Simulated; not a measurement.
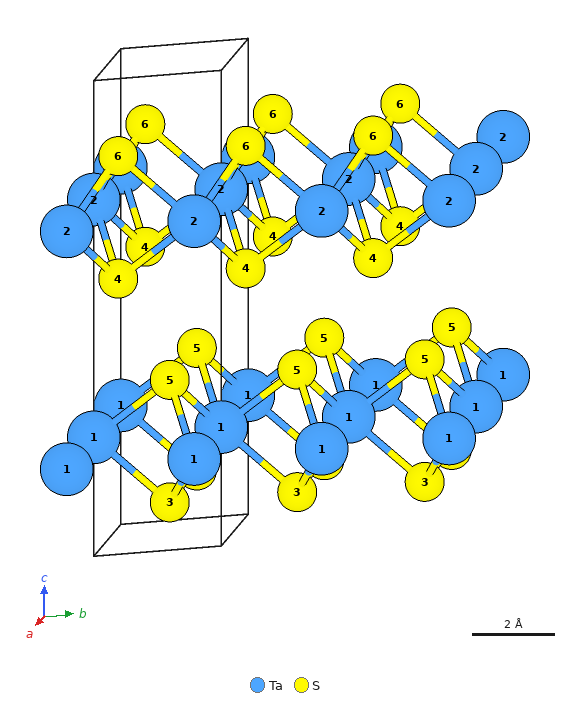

Fig. 1: The input geometry (ball-and-stick view of the cell of the calculation, repeated 2 × 3 × 1, seen slightly off an axis; atoms are numbered from 1 in the order of the input). Near neighbours in the crystal (not all of them lie inside the picture): Ta has 6 S at 2.47 Å; S has 3 Ta at 2.47 Å.

## TaS2: single-point calculation (part 1 of 3)

- system: TaS2 (P6₃/mmc, 6 atoms in the cell)
- method: DFT LDA+U+J, spin-orbit coupling, plane waves, PAW, U = 4 eV, J = 0.9 eV on Ta atom 1 d; U = 4 eV, J = 0.9 eV on Ta atom 2 d

The structure derives from an entry of the Crystallography Open Database. It belongs to a series of runs on one base structure; here: canted directions held. Figures and captions count atoms from 1; the log counts them from 0 in places.

### The input
```yaml
crystal:
  lattice:
    - [3.31400052, 0.0, 0.0]
    - [-1.65700026, 2.87000864, 0.0]
    - [0.0, 0.0, 12.09699905]
  atoms:
    - { symbol: Ta, position: [0.0, 0.0, 0.25], spin: 1.0, spin_axis: [0.0, 0.0, 1.0] }
    - { symbol: Ta, position: [0.0, 0.0, 0.75], spin: 1.0, spin_axis: [0.5, 0.0, -0.866025] }
    - { symbol: S, position: [0.3333333333, 0.6666666667, 0.1212] }
    - { symbol: S, position: [0.6666666667, 0.3333333333, 0.6212] }
    - { symbol: S, position: [0.3333333333, 0.6666666667, 0.3788] }
    - { symbol: S, position: [0.6666666667, 0.3333333333, 0.8788] }
basis:
  ecutwfc: 420
  ecutrho_ratio: 4
kpoints:
  mp_grid: { grid: [7, 7, 2] }
hamiltonian:
  xc: lda
  hubbard:
    sites:
      - { site: 0, l: d, u: 4.0, j: 0.9, starting_ns: [{ occupation_matrix: s0 }] }
      - { site: 1, l: d, u: 4.0, j: 0.9, starting_ns: [{ occupation_matrix: s1 }] }
    occupation_matrices:
      s0:
        spinor_matrix:
          - [[0.97, 0.0], [0.0, 0.0], [0.0, 0.0], [0.0, 0.0], [0.0, 0.0], [0.0, 0.0], [0.0, 0.0], [0.0, 0.0], [0.0, 0.0], [0.0, 0.0]]
          - [[0.0, 0.0], [0.02, 0.0], [0.0, 0.0], [0.0, 0.0], [0.0, 0.0], [0.0, 0.0], [0.0, 0.0], [0.0, 0.0], [0.0, 0.0], [0.0, 0.0]]
          - [[0.0, 0.0], [0.0, 0.0], [0.02, 0.0], [0.0, 0.0], [0.0, 0.0], [0.0, 0.0], [0.0, 0.0], [0.0, 0.0], [0.0, 0.0], [0.0, 0.0]]
          - [[0.0, 0.0], [0.0, 0.0], [0.0, 0.0], [0.02, 0.0], [0.0, 0.0], [0.0, 0.0], [0.0, 0.0], [0.0, 0.0], [0.0, 0.0], [0.0, 0.0]]
          - [[0.0, 0.0], [0.0, 0.0], [0.0, 0.0], [0.0, 0.0], [0.02, 0.0], [0.0, 0.0], [0.0, 0.0], [0.0, 0.0], [0.0, 0.0], [0.0, 0.0]]
          - [[0.0, 0.0], [0.0, 0.0], [0.0, 0.0], [0.0, 0.0], [0.0, 0.0], [0.02, 0.0], [0.0, 0.0], [0.0, 0.0], [0.0, 0.0], [0.0, 0.0]]
          - [[0.0, 0.0], [0.0, 0.0], [0.0, 0.0], [0.0, 0.0], [0.0, 0.0], [0.0, 0.0], [0.02, 0.0], [0.0, 0.0], [0.0, 0.0], [0.0, 0.0]]
          - [[0.0, 0.0], [0.0, 0.0], [0.0, 0.0], [0.0, 0.0], [0.0, 0.0], [0.0, 0.0], [0.0, 0.0], [0.02, 0.0], [0.0, 0.0], [0.0, 0.0]]
          - [[0.0, 0.0], [0.0, 0.0], [0.0, 0.0], [0.0, 0.0], [0.0, 0.0], [0.0, 0.0], [0.0, 0.0], [0.0, 0.0], [0.02, 0.0], [0.0, 0.0]]
          - [[0.0, 0.0], [0.0, 0.0], [0.0, 0.0], [0.0, 0.0], [0.0, 0.0], [0.0, 0.0], [0.0, 0.0], [0.0, 0.0], [0.0, 0.0], [0.02, 0.0]]
      s1:
        spinor_matrix:
          - [[0.08364, 0.0], [0.0, 0.0], [0.0, 0.0], [0.0, 0.0], [0.0, 0.0], [0.2375, 0.0], [0.0, 0.0], [0.0, 0.0], [0.0, 0.0], [0.0, 0.0]]
          - [[0.0, 0.0], [0.02, 0.0], [0.0, 0.0], [0.0, 0.0], [0.0, 0.0], [0.0, 0.0], [0.0, 0.0], [0.0, 0.0], [0.0, 0.0], [0.0, 0.0]]
          - [[0.0, 0.0], [0.0, 0.0], [0.02, 0.0], [0.0, 0.0], [0.0, 0.0], [0.0, 0.0], [0.0, 0.0], [0.0, 0.0], [0.0, 0.0], [0.0, 0.0]]
          - [[0.0, 0.0], [0.0, 0.0], [0.0, 0.0], [0.02, 0.0], [0.0, 0.0], [0.0, 0.0], [0.0, 0.0], [0.0, 0.0], [0.0, 0.0], [0.0, 0.0]]
          - [[0.0, 0.0], [0.0, 0.0], [0.0, 0.0], [0.0, 0.0], [0.02, 0.0], [0.0, 0.0], [0.0, 0.0], [0.0, 0.0], [0.0, 0.0], [0.0, 0.0]]
          - [[0.2375, 0.0], [0.0, 0.0], [0.0, 0.0], [0.0, 0.0], [0.0, 0.0], [0.90636, 0.0], [0.0, 0.0], [0.0, 0.0], [0.0, 0.0], [0.0, 0.0]]
          - [[0.0, 0.0], [0.0, 0.0], [0.0, 0.0], [0.0, 0.0], [0.0, 0.0], [0.0, 0.0], [0.02, 0.0], [0.0, 0.0], [0.0, 0.0], [0.0, 0.0]]
          - [[0.0, 0.0], [0.0, 0.0], [0.0, 0.0], [0.0, 0.0], [0.0, 0.0], [0.0, 0.0], [0.0, 0.0], [0.02, 0.0], [0.0, 0.0], [0.0, 0.0]]
          - [[0.0, 0.0], [0.0, 0.0], [0.0, 0.0], [0.0, 0.0], [0.0, 0.0], [0.0, 0.0], [0.0, 0.0], [0.0, 0.0], [0.02, 0.0], [0.0, 0.0]]
          - [[0.0, 0.0], [0.0, 0.0], [0.0, 0.0], [0.0, 0.0], [0.0, 0.0], [0.0, 0.0], [0.0, 0.0], [0.0, 0.0], [0.0, 0.0], [0.02, 0.0]]
    ns_hold: { iters: 8 }
scf:
  occupations: { method: gaussian, width: 0.05 }
  lower_state_search: "off"
  max_iter: 150
output:
  forces: true
  stress: true
  eigenvalues: true
  populations: true
  hubbard: { sites: [{ site: 0, l: d }, { site: 1, l: d }] }
  write_density: true
  write_potential: true
  elf: true
  volumetric_format: npy
magnetization:
  noncollinear: true
  spin_orbit: true
  spin_locking: { lock_directions: true }
```

Run on 4 threads of Arm Neoverse V1, 24 GiB of memory available, shared host.

Launched with:
```bash
dft run input.yaml --threads 4 --pin off --max-ram 6144MiB --backend cpu --events-out ev --progress --plain --runs-dir out
```

### Log
```
Warning: output.stress: scf.convergence.dr2_threshold = 1e-7 eV (the SCF's general default) is looser than the 6e-10 eV advised for a printed stress (1e-10 eV for each atom of the cell: 6). What an SCF threshold leaves in a stress goes as its square root, and in the free energy as the threshold itself, and one threshold admits the most on a small cell: of the crystals measured, under no hybrid functional and no lock of the moments, on runs that ended without the residual-converged pass, on stresses that held no estimate of that error, the worst erred by over 100 MPa in a component at 1e-7 eV an atom and by under 5 at 1e-10. Set scf.convergence.dr2_threshold to 6e-10 eV or tighter. The threshold is an SCF's pass mark: one that does not reach it within its budget of iterations ends unconverged, or closes short of it on a stop that the run arms, and scf.convergence.dr2_threshold's page says what that costs each kind of run
Warning: output.stress: the lock of the moments that magnetization.spin_locking holds to the close lets an SCF meet its threshold on dr2 anywhere within the lock's freeze window, and the stress can move with the moments there: no threshold on dr2 bounds that. The window is the square root of the freeze energy over magnetization.spin_locking.lambda. Set magnetization.spin_locking.freeze_energy_tol to 1e-7 of magnetization.spin_locking.lambda or tighter (1e-7 eV at magnetization.spin_locking.lambda's default), and hold the SCF's own gates tight with it: the threshold on dr2 and, on a non-collinear run, whose gate on the magnetisation can be let go, scf.convergence.magnetization_residual_energy_tol, under 2e-7 eV over the cell's volume in cubic angstroms (a run under these bars is not thereby shown to hold its stress)
Ta: projections on atomic orbitals take those of the free atom [Kr 4d10 4f14] 5s2 5p6 5d3 6s2, of charge +0.00 (hamiltonian.pseudopotentials.projection_atoms); the dataset's partial waves leave at most 1.2e-6 of an orbital's norm unspanned inside its sphere
S: projections on atomic orbitals take those of the free atom [Ne] 3s2 3p4, of charge +0.00 (hamiltonian.pseudopotentials.projection_atoms); the dataset's partial waves leave at most 1.5e-11 of an orbital's norm unspanned inside its sphere
Engine: dft, aarch64-unknown-linux-gnu
Pseudopotentials: kind: paw_fr
Pseudopotential: Ta, paw_fr, valence charge 13, recommended cutoff 420 eV (normal), Ta.paw#standard-fr
Pseudopotential: S, paw_fr, valence charge 6, recommended cutoff 420 eV (normal), S.paw#standard-fr
Functional definition: SPW92
  exchange = slater_x
  correlation = pw_c
Crystal: 6 atoms, lattice volume = 115.057 Å³
Basis set: ecut = 420 eV, 2261 PW (Γ)
Bands: 62, of which v1, the nominal top of the filled ones, is band 50 counted from 1 (49 counted from 0)
Symmetry: 1 space group operations + 1 with time reversal
Magnetic group: BNS 5.15 (UNI 22), of the structure as read, at distance tolerance 4.9e-5 Å
k-points: 56 of 98 (time reversal used)
Projection manifold: j_resolved (fully-relativistic pseudo-atomic orbitals)
Non-local potential: Ta, projectors of the file, l = 0: 3, l = 1: 4, l = 2: 4, l = 3: 2
Non-local potential: S, projectors of the file, l = 0: 2, l = 1: 4, l = 2: 4
PAW form: soft (Blöchl's): semilocal exchange-correlation on the pseudo side does not see the compensation charge
PAW frozen core: Ta, regenerated for the run's functional, and the local potential with it (the file was generated under x = pbe(κ = 0.804, μ = 0.2195149727645171), c = pbe(β = 0.06672455060314922))
PAW frozen core: S, regenerated for the run's functional, and the local potential with it (the file was generated under x = pbe(κ = 0.804, μ = 0.2195149727645171), c = pbe(β = 0.06672455060314922))
PAW one-centre angular grid: Ta, 590 points (default); XC on 64 Gauss nodes
PAW one-centre angular grid: S, 110 points (default); XC on 64 Gauss nodes
Initial density: superposition of atomic densities (chi_scale 0.1, normalization cell, long waves kept (reshape's long-wave potential 0.05 eV rms))
Starting moments: Σ|m| = 2 μB on 2 of 6 sites
Initial wavefunctions: pseudopotential atomic-orbital guess
Functional: x = slater, c = lda
```

Run time: the run behind this (6 atoms in its input) took 4.7 min on 4 threads of Arm Neoverse V1. The machine was shared, and the program was a development build.
